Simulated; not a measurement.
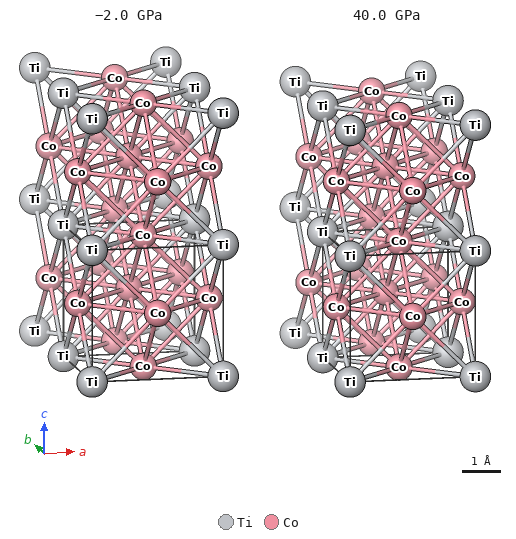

Crystalline TiCo₃ (set up in Pm-3m), relaxed (cell and atoms) at several target pressures. The picture shows the first and the last member. Style: ball-and-stick. Shown: the cell of the calculation, repeated 1 × 2 × 2 with one cell outlined, slightly off an axis.

Computed with an electronic-structure code: DFT PBEsol, scalar-relativistic, plane waves, PAW. Settings: plane-wave cutoff 420 eV; k-point mesh 12 × 12 × 12; occupations gaussian; smearing width 0.1 eV; collinear spin; cell and atoms relaxed; force threshold 0.008 eV/Å.

| pressure (GPa) | volume (Å³/atom) | a (Å) |
| --- | --- | --- |
| −2.0 | 11.077 | 3.539 |
| 0.0 | 10.980 | 3.528 |
| 2.0 | ? | ? |
| 5.0 | 10.757 | 3.504 |
| 10.0 | 10.559 | 3.483 |
| 20.0 | 10.215 | 3.444 |
| 40.0 | 9.668 | 3.382 |

**One row is withheld. What does the calculation give there?**

Murnaghan's form V = V₀(1 + B′P/B₀)^(−1/B′), with V₀ = 10.980 Å³ from the row at zero pressure, fits the other rows with B₀ = 235 GPa and B′ = 4.40 (largest miss 0.002 Å³). At 2.0 GPa it gives 10.980 × (1 + 4.40 × 2.0/235)^(−1/4.40) = 10.889 Å³ per atom. The calculation gives 10.887 Å³/atom (a = 3.518 Å). The estimate is 0.002 Å³/atom too high. From the first member to the last: Co–Ti 2.502 → 2.391 Å, Co–Co 2.502 → 2.391 Å.

The whole series:

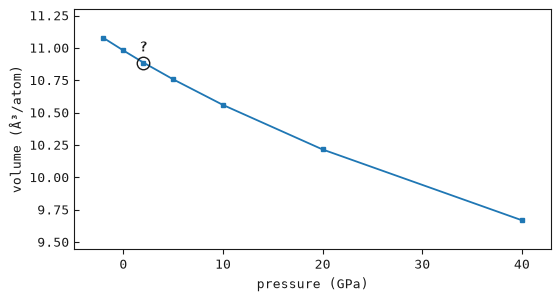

The cells carry a magnetic moment (0.8 to 0.0 μB per cell, summed over the sites, first to last member); only the order that this cell allows was tried.

Cost: 7 of the runs behind this (inputs of 4 atoms) needed 44 s to 3.3 min of wall time each (median 96 s), on one thread of Intel Xeon 6975P-C (Granite Rapids) or Intel Xeon Platinum 8375C (Ice Lake). For example: PBEsol cell relaxation, 3.3 min. Launch command: `dft run input.yaml --threads 1 --pin off --max-ram 2560MiB --backend cpu --events-out ev --progress --plain --runs-dir out`. The hosts were shared, and the program was a development build.
